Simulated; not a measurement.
A periodic structure is given below.

```
CELL_PARAMETERS angstrom
3.61500 0.00000 0.00000
0.00000 3.61500 0.00000
0.00000 0.00000 3.61500
ATOMIC_POSITIONS crystal
Cu 0.00000 0.00000 0.00000
Cu 0.00000 0.50000 0.50000
Cu 0.50000 0.00000 0.50000
Cu 0.50000 0.50000 0.00000
```

**Describe what this structure looks like.**

The element is copper. The atoms follow space group Fm-3m (No. 225); the Bravais lattice is face-centred cubic. Prototype: face-centred cubic (Cu type). The cell holds four atoms. Around each Cu lie twelve Cu in a cuboctahedral arrangement at 2.56 Å. The bonds build a three-dimensional framework.

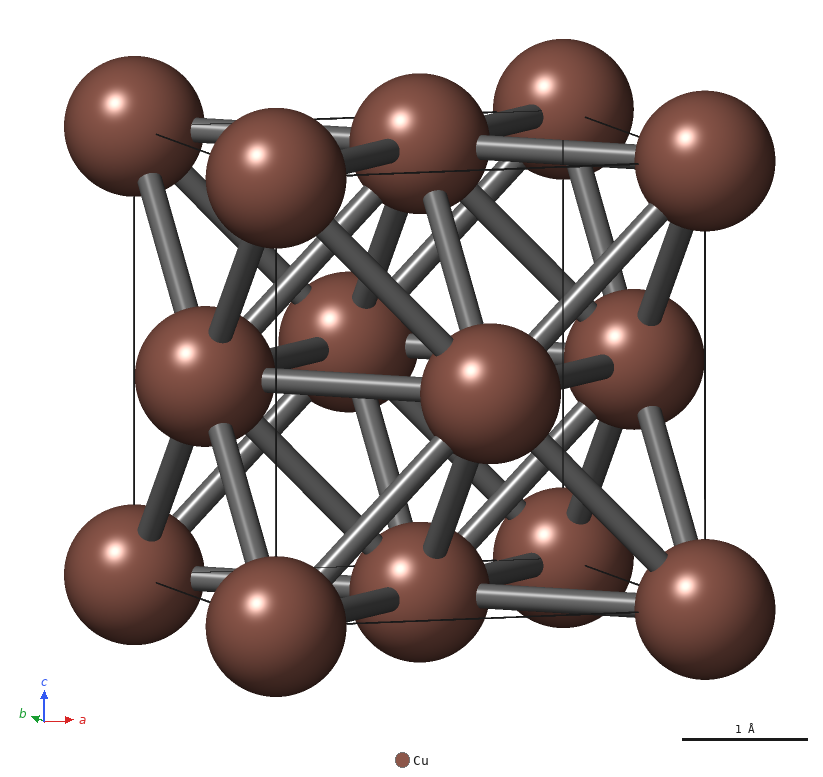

This ball-and-stick model is shown slightly off an axis. The frame is the conventional unit cell; atoms at its boundary are shown with their periodic copies. Colours: copper brown.

The model was built from a structure as deposited in the Crystallography Open Database. Earlier steps of the study may have refined or changed the cell and positions. It went into a calculation with the program.

At this level of theory the cell isn't at rest (stretched, at -5 GPa), so its distances can differ from those at equilibrium, the more so the softer the solid.

A run of the r2SCAN single point behind this needed 6.3 s of wall time on one thread of Arm Neoverse V2, with a peak memory of 0.36 GiB. Command: `dft run input.yaml --threads 1 --pin off --max-ram 2560MiB --backend cpu --events-out ev --progress --plain --runs-dir out`. The host was shared with other jobs. The program was a development build.
